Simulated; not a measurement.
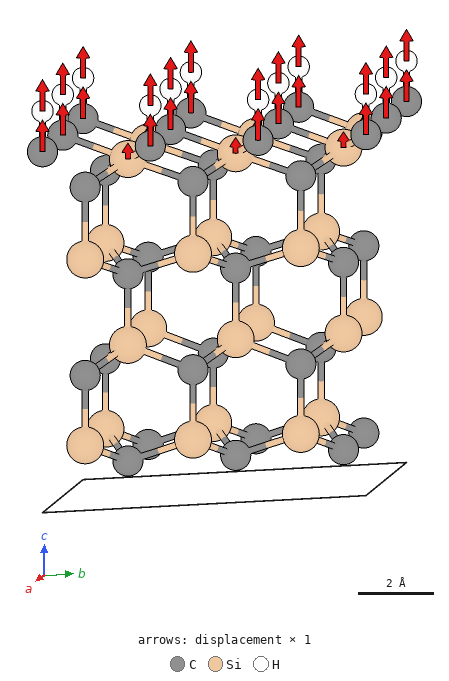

This is a constrained relaxation of a slab of composition Si4HC5 (cut from the P6_3mc phase). The starting structure is drawn; red arrows show the displacements, at their true length.

The picture is a ball-and-stick view of the 2 × 3 repeat of the cell, outlined in the plane, without the vacuum, seen slightly off an axis.

Case: CH put at a hollow Si-C site. The slab is the (0 0 1) face of SiC with CH on it. 4 atoms are held fixed.

Computed with an electronic-structure code, DFT r2SCAN, scalar-relativistic, plane waves, PAW. (plane-wave cutoff 500 eV; k-point mesh 9 × 9 × 1; occupations gaussian; smearing width 0.05 eV; collinear spin; dipole correction; atoms relaxed in a fixed cell; force threshold 0.03 eV/Å; at most 70 steps)

What did the optimiser do to the structure, and how much energy did it gain?

The largest moves, 0.88 Å, are those of C and H atoms. By element the largest moves are C 0.88 Å, H 0.88 Å, Si 0.45 Å. The lattice vectors keep their values. Some distances before and after: C–C 2.123 → 2.770 Å, Si–Si 3.087 → 3.449 Å, C–Si 1.863 → 2.085 Å, C–Si 1.874 → 2.054 Å. Bond angles that change, for instance: Si–C–Si 111.3° → 95.0°, C–Si–C 111.3° → 95.0°, C–Si–C 69.2° → 84.0°. After 8 geometry steps the energy has fallen by 3.216 eV per cell of the calculation. Largest force component left free by the constraints: 5.4 eV/Å at the start, 0.014 eV/Å at the end.

Limits of the set-up: the periodic images lie only 3.1 Å apart, so the values are limited by the cell's size.

Timing: the r2SCAN relaxation behind this (10 atoms in its input) took 5.3 min (wall time) on 2 threads of Intel Xeon Platinum 8488C (Sapphire Rapids), with a peak memory of 1.1 GiB. Launch command: `dft run input.yaml --threads 2 --pin off --max-ram 5120MiB --backend cpu --events-out ev --progress --plain --runs-dir out`. The host was shared, so the time is rough. The program was a development build.
